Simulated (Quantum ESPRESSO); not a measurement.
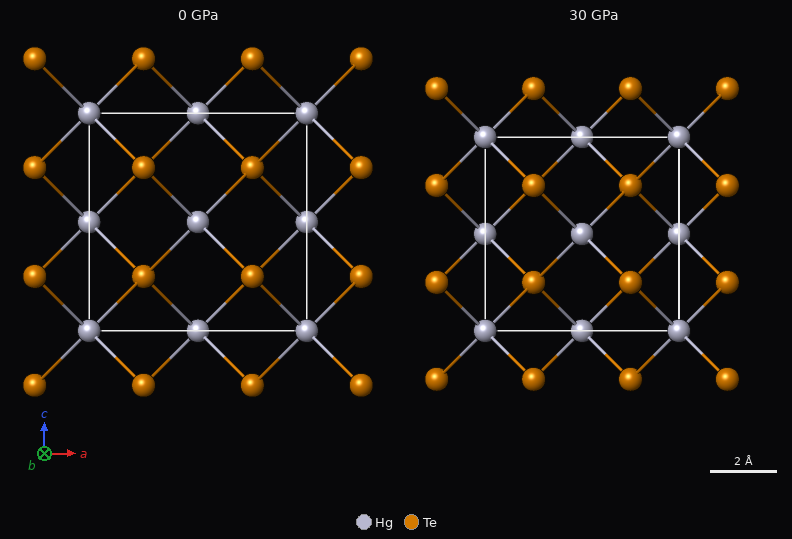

Crystalline HgTe (set up in F-43m), relaxed (cell and atoms) at several target pressures. The picture shows the first and the last member. The picture is a ball-and-stick view of the conventional cell (4 times the calculation's cell), seen along the b axis. Lengths and directions refer to the drawn axes.

Computed with Quantum ESPRESSO 7.5: PBE, SSSP 1.3 efficiency PBE. Settings: plane-wave cutoff 938.8 eV; k-point mesh 7 × 7 × 7; occupations fermi-dirac; smearing width 0.05 eV; no spin polarisation.

```csv
pressure (GPa),volume (Å³/atom),a (Å)
0,36.843,6.655
2,35.034,6.544
5,33.066,6.419
10,?,?
20,27.895,6.066
30,26.011,5.926
```

> Estimate the missing row from the others, and compare with the calculation.

Murnaghan's form V = V₀(1 + B′P/B₀)^(−1/B′), with V₀ = 36.843 Å³ from the row at zero pressure, fits the other rows with B₀ = 35.9 GPa and B′ = 4.48 (largest miss 0.032 Å³). At 10 GPa it gives 36.843 × (1 + 4.48 × 10/35.9)^(−1/4.48) = 30.749 Å³ per atom. The calculation gives 30.784 Å³/atom (a = 6.268 Å). The estimate is 0.035 Å³/atom too low. From the first member to the last: Hg–Te 2.882 → 2.566 Å.

The whole series:

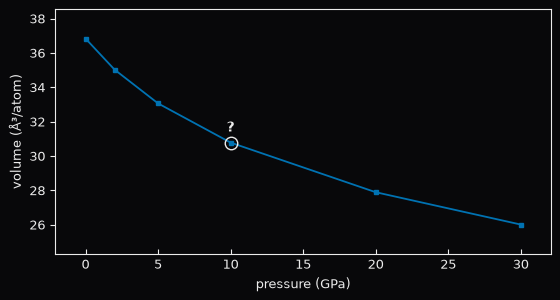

Whether another phase lies lower wasn't checked.

Cost: 6 timed runs behind this (PBE cell relaxation; inputs of 2 atoms) took 2.6 to 4.5 min of wall time each (median 3.8 min), on one thread of Arm Neoverse V1. Launch command: `OMP_NUM_THREADS=1 pw.x -in pw.in > pw.out`. The hosts were shared with other jobs.
